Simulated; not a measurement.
**CaMoO4: density, localisation and related maps**

The calculation's input:

```
crystal:
  lattice:
    - [-2.6419337233, 2.6419337233, 5.7863680942]
    - [2.6419337233, -2.6419337233, 5.7863680942]
    - [2.6419337233, 2.6419337233, -5.7863680942]
  atoms:
    - { symbol: Ca, position: [0.75, 0.25, 0.5] }
    - { symbol: Ca, position: [0.0, 0.0, 0.0] }
    - { symbol: Mo, position: [0.25, 0.75, 0.5] }
    - { symbol: Mo, position: [0.5, 0.5, 0.0] }
    - { symbol: O, position: [0.577384967, 0.9797793279, 0.8895682573] }
    - { symbol: O, position: [0.7297793279, 0.3402110706, 0.9023943609] }
    - { symbol: O, position: [0.0902110706, 0.6878167097, 0.1104317427] }
    - { symbol: O, position: [0.4378167097, 0.827384967, 0.0976056391] }
    - { symbol: O, position: [0.172615033, 0.2702206721, 0.6104317427] }
    - { symbol: O, position: [0.0202206721, 0.9097889294, 0.5976056391] }
    - { symbol: O, position: [0.6597889294, 0.5621832903, 0.3895682573] }
    - { symbol: O, position: [0.3121832903, 0.422615033, 0.4023943609] }
basis:
  ecutwfc: 420
kpoints:
  mp_grid: { grid: [6, 6, 6] }
hamiltonian:
  xc: pbesol
scf:
  occupations: { method: gaussian, width: 0.02 }
output:
  forces: true
  stress: true
  eigenvalues: true
  write_density: true
  write_potential: true
  elf: true
  volumetric_format: npy
relax:
  adjacent_minimum: "off"
  f_tol: 0.005
  max_steps: 50
  cell: { stress_tol: 0.05 }
```

Command:

```sh
dft run input.yaml --threads 4 --pin off --max-ram 10240MiB --backend cpu --events-out ev --progress --plain --runs-dir out
```

Below, planes, directions and counts refer to the conventional cell (a = 5.21 Å, b = 5.21 Å, c = 11.31 Å, α = 90.00°, β = 90.00°, γ = 90.00°).

The fields are those of the relaxed geometry.

Space group I4₁/a; computed without spin polarisation.

Method: DFT PBEsol, scalar-relativistic, plane waves, PAW.

The density is the valence pseudo-density of a PAW calculation; it isn't the true density close to the nuclei.

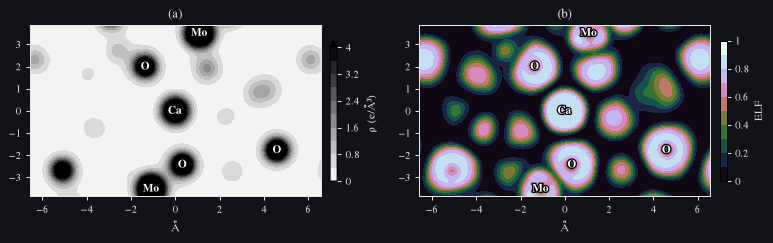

Figure 1. (a) valence electron density; (b) ELF on the (111) plane of the conventional cell.

> What does the map show?

- The plane passes through Ca, Mo and O nuclei.
- Atoms just off the plane (Ca, 0.9 Å away, Mo, 0.9 Å away and O, 0.3 Å away) can leave unmarked features too.
- Mo–O (1.78 Å): the density is about 1.6 e/Å³ at the midpoint; the ELF peaks at about 0.75 in the valence shell of O, 0.5 Å from its nucleus, and drops to about 0.35 between the two atoms.
- Ca–O (2.45 Å): ρ at the midpoint is about 0.2 e/Å³; the ELF is about 0.05 at the midpoint (an ionic contact with no shared pair).
- Between the atoms the lowest density in this plane is 0.02 e/Å³.
- The features right at Ca and Mo lie inside the PAW spheres, where the map follows smoothed inner orbitals and isn't to be read closely.

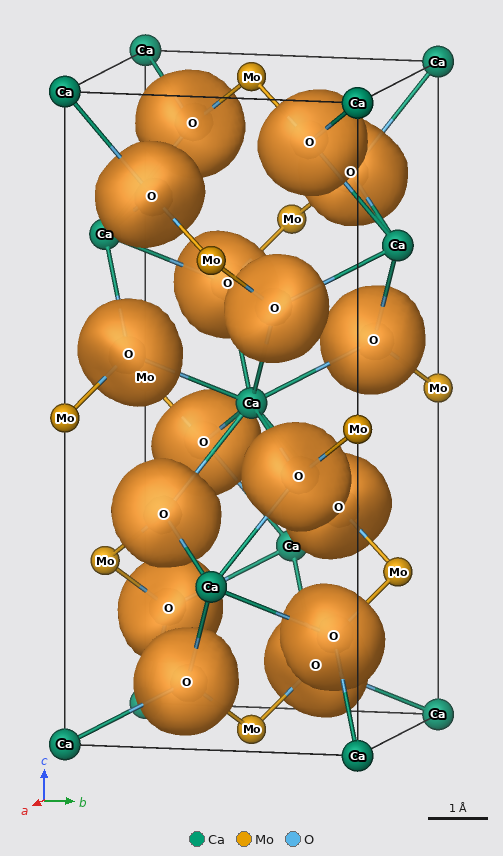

Figure 2. Isosurface of the ELF at 0.65 (orange), seen slightly off an axis. Only the valence region is drawn (cores and ρ < 0.01 e/Å³ removed). Sticks mark near contacts.

> Describe the localisation domains.

At this value the surface marks out 16 regions wrapped around O (the valence shell of each), counted in one cell of 24 atoms. Regions shared between cells count once. Along the contacts the grid gives the following. Ca–O (2.42 Å): the ELF peaks at about 0.85 in the valence shell of O, 0.7 Å from its nucleus, and drops to about 0.05 between the two atoms (a largely ionic contact).

> Does the calculation give a band gap?

It is gapped, with a Kohn–Sham gap of 3.4 eV on the k-point mesh, an upper bound to the gap of this method.

The PBEsol cell relaxation behind this (12 atoms in its input) needed 65 s of wall time on 4 threads of Arm Neoverse V1, with a peak memory of 0.74 GiB. The host was shared, so the time is rough. The program was a development build.
